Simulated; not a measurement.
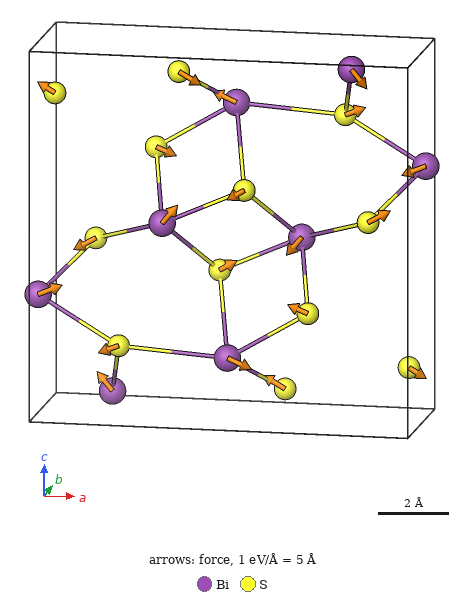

Starting geometry of a crystal of Bi2S3 (built on the database structure type) with the computed forces as orange arrows. A ball-and-stick model of the cell of the calculation, seen slightly off an axis.

Level of theory: DFT, r2SCAN+rVV10, plane waves, PAW. (plane-wave cutoff 500 eV; k-point mesh 2 × 6 × 2; occupations fermi dirac; smearing width 0.02 eV; no spin polarisation; cell and atoms relaxed; force threshold 0.005 eV/Å)

Q: What follows when this structure is relaxed?

A: It isn't relaxed: the largest force vector, on Bi atoms, is 0.16 eV/Å. The final displacements follow the starting forces only in part (cosine between the two patterns 0.79). The largest moves relative to the cell, 0.086 Å, are those of Bi atoms. By element the largest moves are Bi 0.086 Å, S 0.054 Å. The drawn cell changes as follows: a 11.147 → 11.355 Å (+1.9 %), b 3.978 → 3.986 Å (+0.2 %), c 10.961 → 11.078 Å (+1.1 %); the volume changes by +3.2 %. Some distances before and after: Bi–S 3.212 → 3.403 Å, Bi–S 3.229 → 3.327 Å, Bi–S 2.923 → 2.990 Å, Bi–S 2.988 → 3.039 Å. Bond angles that change, for instance: S–Bi–S 150.2° → 153.5°, S–Bi–S 80.3° → 82.8°. The space group stays Pnma (No. 62). The energy falls by 4.2 meV per atom in 4 accepted moves (7 points after the start). Largest force component: 0.15 eV/Å at the start, 0.0023 eV/Å at the end. Pressure: 0.44 GPa at the start and 0.00 GPa at the end. The line search rejected the trial steps at points 1, 3 of the run, counted from 0. At 1 point the geometry stayed and the basis and grid were re-selected for the new cell (energy shift of 0.1 meV per atom at most each time). Cost: 41 s on 1 × NVIDIA H100 80GB HBM3 with 2 threads of AMD EPYC 7R13 Processor (Zen 3), on a shared host, peak memory 1.5 GiB.
